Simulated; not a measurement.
# Cu (Cmcm): convergence with wavefunction cutoff

Aim: find how far wavefunction cutoff must go before the results for Cu settle, at PBE. This setting moves, with any that are tied to it; all else stays.

All numbers are computed with an electronic-structure code; they aren't measurements. Logs are shortened: lines on timing, memory, paths and dates and some standing lists are left out, and cuts for length are marked.

## Step 1: The crystal as given

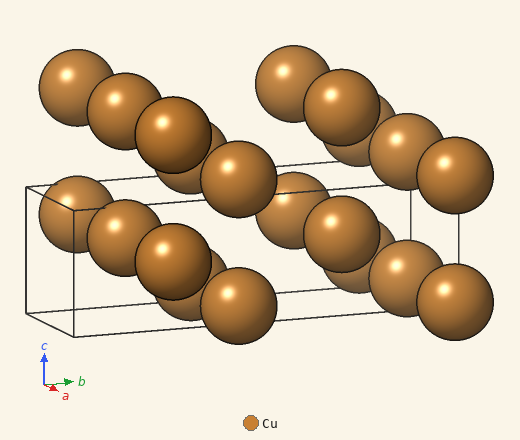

The structure, seen slightly off an axis (copper orange).

This isn't the form of Cu at room conditions, which is fcc.

## Step 2: With wavefunction cutoff 400 eV

Contents of input.yaml:

```yaml
crystal:
  lattice:
    - [1.21846369, -3.9763780104, 0.0]
    - [1.21846369, 3.9763780104, 0.0]
    - [0.0, 0.0, 2.4754955235]
  atoms:
    - { symbol: Cu, position: [0.86613335, 0.13386665, 0.75] }
    - { symbol: Cu, position: [0.13386665, 0.86613335, 0.25] }
hamiltonian:
  xc: pbe
  pseudopotentials: { kind: nc }
kpoints:
  mp_grid: { grid: [9, 9, 9] }
scf:
  occupations: { method: cold, width: 0.1 }
output:
  forces: true
  stress: true
  eigenvalues: true
basis:
  ecutwfc: "400 eV"
```

Potentials or basis: NC.

Command:

```
dft run input.yaml --threads 2 --pin off --max-ram 5632MiB --backend cpu --events-out ev --progress --plain --runs-dir out
```

Run time: 2.4 s. Hardware: 2 threads of Arm Neoverse V1, shared host; peak memory 0.26 GiB.

Results:

```
Free energy            : -9929.2353 eV
Pressure               : -97.2 GPa
Largest force          : 1.951 eV/Å
Band gap on the k mesh : none (metal or under the smearing width)
```

## Step 3: With wavefunction cutoff 500 eV

input.yaml: that of step 2 with these lines changed.

```diff
@@ -20,2 +20,2 @@
 basis:
-  ecutwfc: "400 eV"
+  ecutwfc: "500 eV"
```

Potentials or basis: NC.

Command:

```
dft run input.yaml --threads 2 --pin off --max-ram 5632MiB --backend cpu --events-out ev --progress --plain --runs-dir out
```

Wall time 2.6 s (2 threads of Arm Neoverse V1, shared host); peak memory 0.28 GiB.

Results:

| Quantity | Value |
| --- | --- |
| Free energy | -10143.9205 eV |
| Pressure | 45.2 GPa |
| Largest force | 0.952 eV/Å |
| Band gap on the k mesh | none (metal or under the smearing width) |

## Step 4: With wavefunction cutoff 600 eV

input.yaml: that of step 3 with these lines changed.

```diff
@@ -20,2 +20,2 @@
 basis:
-  ecutwfc: "500 eV"
+  ecutwfc: "600 eV"
```

Command:

```
dft run input.yaml --threads 2 --pin off --max-ram 5632MiB --backend cpu --events-out ev --progress --plain --runs-dir out
```

Run time: 2.8 s. Hardware: 2 threads of Arm Neoverse V1, shared host; peak memory 0.29 GiB.

Results:

| Quantity | Value |
| --- | --- |
| Free energy | -10252.2174 eV |
| Pressure | -13.8 GPa |
| Largest force | 1.183 eV/Å |
| Band gap on the k mesh | none (metal or under the smearing width) |

## Step 5: With wavefunction cutoff 700 eV

input.yaml: that of step 4 with these lines changed.

```diff
@@ -20,2 +20,2 @@
 basis:
-  ecutwfc: "600 eV"
+  ecutwfc: "700 eV"
```

Command:

```
dft run input.yaml --threads 2 --pin off --max-ram 5632MiB --backend cpu --events-out ev --progress --plain --runs-dir out
```

It took 3.6 s on 2 threads of Arm Neoverse V1, shared host; peak memory 0.31 GiB.

Results:

```yaml
Free_energy: -10300.2077 eV
Pressure: -1.9 GPa
Largest_force: 0.503 eV/Å
Band_gap_on_the_k_mesh: none (metal or under the smearing width)
```

## Step 6: With wavefunction cutoff 850 eV

input.yaml: that of step 5 with these lines changed.

```diff
@@ -20,2 +20,2 @@
 basis:
-  ecutwfc: "700 eV"
+  ecutwfc: "850 eV"
```

Potentials or basis: NC.

Command:

```
dft run input.yaml --threads 2 --pin off --max-ram 5632MiB --backend cpu --events-out ev --progress --plain --runs-dir out
```

Run time: 4.2 s. Hardware: 2 threads of Arm Neoverse V1, shared host; peak memory 0.34 GiB.

The run converged. Its results:

- Free energy: -10323.0882 eV
- Pressure: 6.0 GPa
- Largest force: 0.064 eV/Å
- Band gap on the k mesh: none (metal or under the smearing width)

## Step 7: With wavefunction cutoff 1000 eV

input.yaml: that of step 6 with these lines changed.

```diff
@@ -20,2 +20,2 @@
 basis:
-  ecutwfc: "850 eV"
+  ecutwfc: "1000 eV"
```

Command:

```
dft run input.yaml --threads 2 --pin off --max-ram 5632MiB --backend cpu --events-out ev --progress --plain --runs-dir out
```

Run time: 7.2 s. Hardware: 2 threads of Arm Neoverse V1, shared host; peak memory 0.38 GiB.

It converged, with:

- Free energy: -10326.6549 eV
- Pressure: 6.5 GPa
- Largest force: 0.060 eV/Å
- Band gap on the k mesh: none (metal or under the smearing width)

## Step 8: With wavefunction cutoff 1200 eV

input.yaml: that of step 7 with these lines changed.

```diff
@@ -20,2 +20,2 @@
 basis:
-  ecutwfc: "1000 eV"
+  ecutwfc: "1200 eV"
```

Command:

```
dft run input.yaml --threads 2 --pin off --max-ram 5632MiB --backend cpu --events-out ev --progress --plain --runs-dir out
```

Wall time 9.3 s (2 threads of Arm Neoverse V1, shared host); peak memory 0.43 GiB.

The run converged. Its results:

```
Free energy            : -10326.9839 eV
Pressure               : 6.7 GPa
Largest force          : 0.047 eV/Å
Band gap on the k mesh : none (metal or under the smearing width)
```

## Step 9: With wavefunction cutoff 1400 eV

input.yaml: that of step 8 with these lines changed.

```diff
@@ -20,2 +20,2 @@
 basis:
-  ecutwfc: "1200 eV"
+  ecutwfc: "1400 eV"
```

Potentials or basis: NC.

Command:

```
dft run input.yaml --threads 2 --pin off --max-ram 5632MiB --backend cpu --events-out ev --progress --plain --runs-dir out
```

It took 9.3 s on 2 threads of Arm Neoverse V1, shared host; peak memory 0.49 GiB.

The run converged. Its results:

- Free energy: -10326.9859 eV
- Pressure: 6.7 GPa
- Largest force: 0.047 eV/Å
- Band gap on the k mesh: none (metal or under the smearing width)

## Step 10: With wavefunction cutoff 1700 eV

input.yaml: that of step 9 with these lines changed.

```diff
@@ -20,2 +20,2 @@
 basis:
-  ecutwfc: "1400 eV"
+  ecutwfc: "1700 eV"
```

Potentials or basis: NC.

Command:

```
dft run input.yaml --threads 2 --pin off --max-ram 5632MiB --backend cpu --events-out ev --progress --plain --runs-dir out
```

The log of the run:

```text
Warning: RAYON_NUM_THREADS=2 ignored (pool sized by the plan → 2); use --threads N
Engine: dft, aarch64-unknown-linux-gnu
Pseudopotentials: kind: nc
Pseudopotential: Cu, nc, valence charge 19, recommended cutoff 1251.723767 eV (normal), Cu.nc.paw
Functional definition: PBE
  parameter kappa = 0.804
  parameter beta = 0.06672455060314922
  exchange = pbe_x(kappa = kappa, mu = beta*pi^2/3)
  correlation = pbe_c(beta = beta)
Crystal: 2 atoms, lattice volume = 23.988 Å³
Basis set: ecut = 1700 eV, 3807 PW (Γ), exchange–correlation on 120×120×72 points (8 copies of the dense FFT grid, shifted against one another)
Bands: 23, of which v1, the nominal top of the filled ones, is band 19 counted from 1 (18 counted from 0)
Symmetry: 8 space group operations
Space group: Cmcm (ITA 63), of the structure as read, at distance tolerance 2.9e-5 Å
k-points: 125 of 729
Non-local potential: Cu, projectors of the file, l = 0: 2, l = 1: 2, l = 2: 2, l = 3: 1
Initial density: superposition of atomic densities (chi_scale 0.1, normalization cell)
Initial wavefunctions: pseudopotential atomic-orbital guess
Functional: x = pbe(κ = 0.804, μ = 0.2195149727645171), c = pbe(β = 0.06672455060314922)
SCF iter   1: F=—  HF=-10328.502407 eV  |F-HF|=—  |Δ(HF+E_count)|=         —  Δρ=2.03e-1  dr2=6.58e0  ethr=3.10e-3  ⟨swp⟩=4.8  Hψ=10838  notcnv=0
preconditioner: auto → none  [metal: Δε(μ)=0.053 eV  Ē_g=9.630 eV  σ=0.100 eV  W_gap=0.38  n_scr=8 (ndim 8)  ℏωp=35.6 eV  f_vac=0.000  D(μ)=1.15/eV (n_scr^D=8)  sad-step TF]
SCF iter   2: F=—  HF=-10327.030402 eV  |F-HF|=—  |Δ(HF+E_count)|=    1.47e0  S|Δr|=    0.00e0  Δρ=5.57e-2  dr2=1.87e-1  ethr=3.10e-3  ⟨swp⟩=3.6  Hψ=7464  notcnv=0  defer=12
SCF iter   3: F=—  HF=-10326.991830 eV  |F-HF|=—  |Δ(HF+E_count)|=   3.86e-2  S|Δr|=    0.00e0  Δρ=2.04e-2  dr2=3.62e-2  ethr=4.93e-4  ⟨swp⟩=3.0  Hψ=6501  notcnv=0  defer=17
SCF iter   4: F=—  HF=-10326.987622 eV  |F-HF|=—  |Δ(HF+E_count)|=   4.21e-3  S|Δr|=    0.00e0  Δρ=3.69e-3  dr2=4.44e-3  ethr=9.52e-5  ⟨swp⟩=2.5  Hψ=5318  notcnv=0  defer=17
SCF iter   5: F=—  HF=-10326.986379 eV  |F-HF|=—  |Δ(HF+E_count)|=   1.24e-3  S|Δr|=    0.00e0  Δρ=1.91e-3  dr2=1.18e-4  ethr=1.17e-5  ⟨swp⟩=2.0  Hψ=4130  notcnv=0  defer=17
SCF iter   6: F=—  HF=-10326.986391 eV  |F-HF|=—  |Δ(HF+E_count)|=   1.17e-5  S|Δr|=    0.00e0  Δρ=1.67e-4  dr2=3.26e-6  ethr=3.10e-7  ⟨swp⟩=2.6  Hψ=5164  notcnv=0  defer=17
SCF iter   7: F=—  HF=-10326.986720 eV  |F-HF|=—  |Δ(HF+E_count)|=   3.29e-4  S|Δr|=    0.00e0  Δρ=1.80e-5  dr2=1.62e-8  ethr=2.63e-10  ⟨swp⟩=5.1  Hψ=14593  notcnv=0
SCF iter   8: F=-10326.986720 eV  HF=-10326.986720 eV  |F-HF|=4.66e-10  |Δ(HF+E_count)|=   9.67e-9  S|Δr|=    0.00e0  Δρ=2.27e-6  dr2=6.25e-10  ethr=4.27e-11  ⟨swp⟩=2.1  Hψ=9687  notcnv=0
SCF 1 converged in 8 iterations: F = -10326.986720 eV  dr2 = 6.25e-10
SCF converged after 8 iterations
Stability not checked: this state was not tested for a lower state beside it, because cold or Methfessel-Paxton smearing, or corrected tetrahedra, fill the levels in a way that the test cannot read (fill_not_monotonic; see scf.lower_state_search)
Free energy (F): -10326.986720 eV
Harris-Foulkes:  -10326.986720 eV  (|F-HF|=4.66e-10)
Internal energy: -10326.986923 eV  (E = F + TS)
E sigma→0 (E₀):  -10326.986788 eV
Entropy (-TS):   0.000203 eV (0.101 meV/atom)
Fermi energy:    16.998819 eV
--- Per-component energies (eV) ---
  E_band       = -709.840958
  E_kinetic    = 4745.335814
  E_local      = -8622.543228  (includes V_loc(G=0)·N_el)
  E_nonlocal   = -1829.462785
  E_hartree    = 3155.468305
  E_xc         = -1270.663001
  E_vxc        = -1314.109717  (∫ρ·V_xc dr)
  E_ewald      = -6505.122028
  E_smearing   = 0.000203  (= −TS)
  E_closure    = 0.000000  (closes the sum)
  Σ components = -10326.986720   (vs F -10326.986720, Δ=0.00e0)
--- Forces (eV/Å), atoms counted from 1 ---
  atom   1  Cu     0.00000000    -0.04713631    -0.00000000
  atom   2  Cu     0.00000000     0.04713631     0.00000000
  max |Σ_I F_I| component: 0.00e0 eV/Å
--- Stress (GPa, compression-positive) ---
        7.141369      -0.000000       0.000000
       -0.000000       5.595364       0.000000
        0.000000       0.000000       7.292594
  P = ⅓ Tr σ = 6.6764 GPa (66.764 kbar)
--- Band table (eV; the first three rows and the last of 125) ---
  k-point 0: bands = ["-95.5757", "-95.5573", "-53.0240", "-52.9267", "-52.9006", "-52.8895", "-52.8773", "-52.8638", "7.7043", "12.0408", "12.8188", "13.3036", "14.0135", "14.2807", "14.7159", "15.0274", "15.2338", "15.3745", "15.6101", "16.9033", "21.8035", "31.7255", "35.3779"]
  k-point 1: bands = ["-95.5743", "-95.5570", "-53.0194", "-52.9352", "-52.9034", "-52.9003", "-52.8761", "-52.8634", "8.0240", "12.2257", "12.8577", "13.3385", "13.9404", "14.3434", "14.6874", "14.9133", "14.9921", "15.2824", "15.3444", "17.8804", "21.9102", "28.8235", "35.7735"]
  k-point 2: bands = ["-95.5705", "-95.5564", "-53.0066", "-52.9564", "-52.9278", "-52.9119", "-52.8731", "-52.8627", "8.9503", "12.6616", "12.9608", "13.3490", "13.7774", "14.1894", "14.5890", "14.6950", "14.7595", "15.3023", "15.3362", "19.6034", "22.2669", "24.7766", "33.7851"]
  k-point 124: bands = ["-95.5597", "-95.5590", "-53.0185", "-53.0164", "-52.9267", "-52.9238", "-52.8667", "-52.8620", "11.8684", "12.0136", "13.3264", "13.4979", "14.5770", "14.6038", "14.9972", "15.0447", "15.1662", "15.4533", "15.5190", "16.4177", "20.8705", "21.5044", "33.6994"]
```

Wall time 13 s (2 threads of Arm Neoverse V1, shared host); peak memory 0.59 GiB.

Results:

```
Free energy            : -10326.9867 eV
Pressure               : 6.7 GPa
Largest force          : 0.047 eV/Å
Band gap on the k mesh : none (metal or under the smearing width)
```

## Step 11: Result

```csv
wavefunction cutoff,"energy less the tightest run, at zero smearing (meV/atom)",pressure (GPa),largest force (eV/Å),SCF cycles,CPU time (s),peak memory (GiB)
400 eV,198875.79,-97.22,1.951,9,4.6,0.26
500 eV,91533.13,45.23,0.952,8,5,0.28
600 eV,37384.78,-13.76,1.183,8,5.5,0.29
700 eV,13389.59,-1.85,0.503,8,7.1,0.31
850 eV,1949.27,5.98,0.064,7,8.3,0.34
1000 eV,165.91,6.48,0.060,8,14,0.38
1200 eV,1.42,6.67,0.047,8,19,0.43
1400 eV,0.41,6.68,0.047,8,18,0.49
1700 eV,0.00,6.68,0.047,8,25,0.59
```

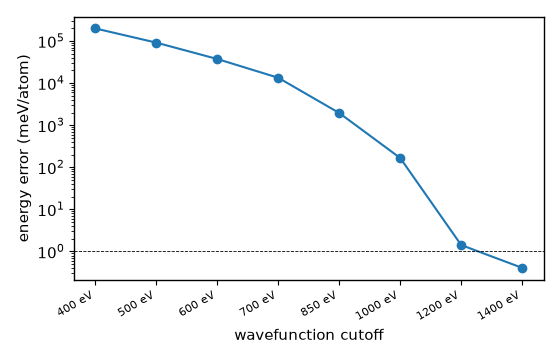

Size of the energy error against the tightest run, which is left out; errors under 0.01 meV/atom are drawn at 0.01, and the dashed line marks 1 meV/atom.

Against the tightest run, the energy stays within 1 meV/atom from 1400 eV on; the pressure stays within 0.1 GPa from 1200 eV on; the largest force stays within 0.005 eV/Å from 1200 eV on. The tightest run that finished is the yardstick and may itself not be fully converged.
